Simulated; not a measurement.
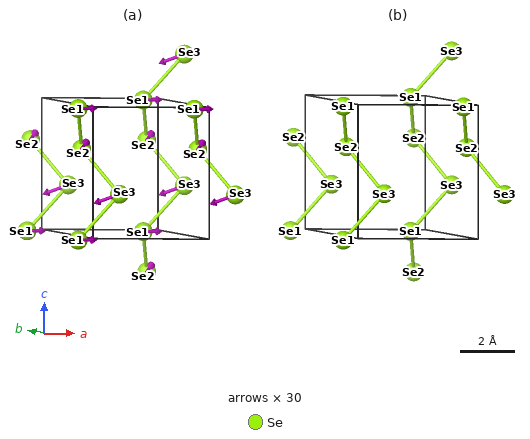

The structure of solid Se (set up in P1) before (left) and after (right) a relaxation, at one scale. The purple arrows give the displacements (the part carried along by the change of the cell is left out), magnified 30 times.

A ball-and-stick model of the cell of the calculation, seen from a free direction.

The run lets cell and atoms move, from a rattled start.

The calculation used Kohn-Sham DFT of a periodic cell, PBE, built-in PAW large core.

Input
```yaml
crystal:
  lattice:
    - [4.3662, 0.0, 0.0]
    - [-2.1831, 3.781240118, 0.0]
    - [0.0, 0.0, 4.9536]
  atoms:
    - { symbol: Se, position: [0.774355, 0.777059, 0.002319] }
    - { symbol: Se, position: [0.001297, 0.224872, 0.666129] }
    - { symbol: Se, position: [0.225698, -0.002477, 0.338027] }
hamiltonian:
  xc: pbe
  pseudopotentials: { kind: paw, core: large }
kpoints:
  mp_grid: { grid: [6, 6, 4] }
scf:
  occupations: { method: fermi_dirac, width: 0.025 }
output:
  forces: true
  stress: true
  write_density: true
  write_potential: true
  elf: true
  volumetric_format: npy
relax:
  f_tol: 0.01
  max_steps: 40
  cell: { stress_tol: 0.05 }
```

Run as
```bash
dft run input.yaml --threads 2 --pin off --max-ram 5120MiB --backend cpu --events-out ev --progress --plain --runs-dir out
```

**Summarise the run.**

After 5 accepted moves (6 points after the start) the energy has fallen by 14.1 meV per atom. The largest force component goes from 0.41 to 0.00046 eV/Å. The pressure goes from 2.86 to 0.02 GPa. The SCF was repeated once at an unchanged geometry on a basis and grid sized afresh for the cell, which shifted the energy by 0.3 meV per atom at most. Se3 moves most relative to the cell: 0.037 Å along [−2 1 −1]. Cell: a 4.366 → 4.519 Å (+3.5 %), b 4.366 → 4.518 Å (+3.5 %), c 4.954 → 5.044 Å (+1.8 %). Volume +9.0 %. Some distances before and after: Se2–Se3 2.358 → 2.401 Å, Se1–Se2 2.375 → 2.401 Å. The space group (tolerance 0.01 Å) goes from P1 (No. 1) to P3_121 (No. 152). Cost: 38 s on 2 threads of Arm Neoverse V1 (shared host), peak memory 0.42 GiB.
